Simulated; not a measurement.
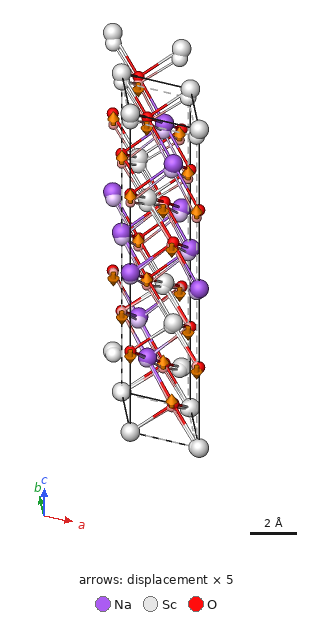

A symmetric starting cell of NaScO2, drawn pale, and a changed version of it, drawn solid. The orange arrows show how the atoms are displaced (without the part that the change of the cell carries along), magnified 5 times. Besides, the cell is strained by +2.4 % along c and +3.9 % across it (volume +10.6 %). The picture is a ball-and-stick view of the conventional cell (3 times the calculation's cell), repeated 1 × 2 × 1 with one cell outlined, seen from a free direction. Lengths and directions refer to the drawn axes.

Computed with DFT PBEsol, scalar-relativistic, plane waves, PAW. Set-up: plane-wave cutoff 420 eV; k-point mesh 9 × 9 × 9; occupations gaussian; smearing width 0.02 eV; no spin polarisation.

How are the atoms displaced, and what does the calculation give?

The O atoms are displaced by 0.14 Å relative to the cell. No relaxation follows. The starting cell wasn't computed here and needn't be at equilibrium, so pressure and forces aren't due to the change alone. The pressure is −18.2 GPa (not all of it need come from the change, since the unchanged cell can be under pressure at this level too). The principal stresses (compression positive) are −21.3 GPa along c and −16.6 GPa across it. The largest forces, 3.1 eV/Å, act on 2 O atoms of the calculation's cell. The forces point straight back along the displacements (cosine −1.00). Some distances before and after: O–Sc 2.165 → 2.321 Å, Na–O 2.397 → 2.386 Å. The space group stays R-3m (No. 166).

The PBEsol single point behind this (4 atoms in its input) took 4.3 s of wall time on one thread (processor not recorded). The command was `dft run input.yaml --threads 1 --pin off --max-ram 1331MiB --backend cpu --events-out ev --progress --plain --runs-dir out`. The program was a development build.
